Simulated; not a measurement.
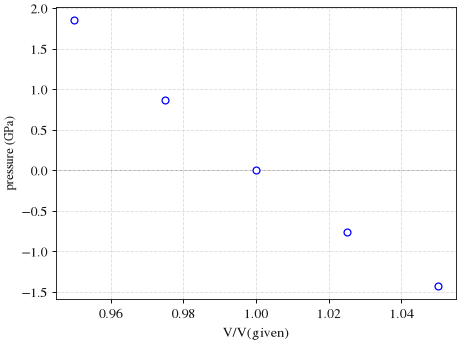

Plotted: pressure against V/V(given).

Calculation: periodic Kohn-Sham DFT of a crystal at fixed atoms, scaled to the stated factor times the given cell; pressure positive in compression, energy less spherical unpolarised free atoms. Level: PBE.

### For which of these solids was it computed?
A. InTe, Fm-3m (No. 225), 24.0 Å³/atom
B. SbRh, Fm-3m (No. 225), 19.9 Å³/atom
C. F, Pm-3m (No. 221), 10.6 Å³/atom
D. SrTe, Fm-3m (No. 225), 37.9 Å³/atom

D, SrTe: pressure from −1.424 GPa to 1.852 GPa. The others give: SbRh, pressure from −4.4 GPa to 5.6 GPa; InTe, pressure from 13.1 GPa to 28.4 GPa; F, pressure from −3.011 GPa to 4.345 GPa.

For InTe, limits of the calculation: no spin-orbit coupling on heavy atoms; the volumes run don't bracket the minimum of the energy, so any equilibrium value is extrapolated.

For SbRh, limits of the calculation: no spin-orbit coupling on heavy atoms.

For SrTe, limits of the calculation: no spin-orbit coupling on heavy atoms.

Cost: 20 timed runs behind this took 1.1 to 25 s of wall time each (median 3.6 s), on one thread (processor not recorded). Launch command of the longest: `dft run input.yaml --threads 1 --pin off --max-ram 2048MiB --backend cpu --events-out ev --progress --plain --runs-dir out`. The program was a development build.
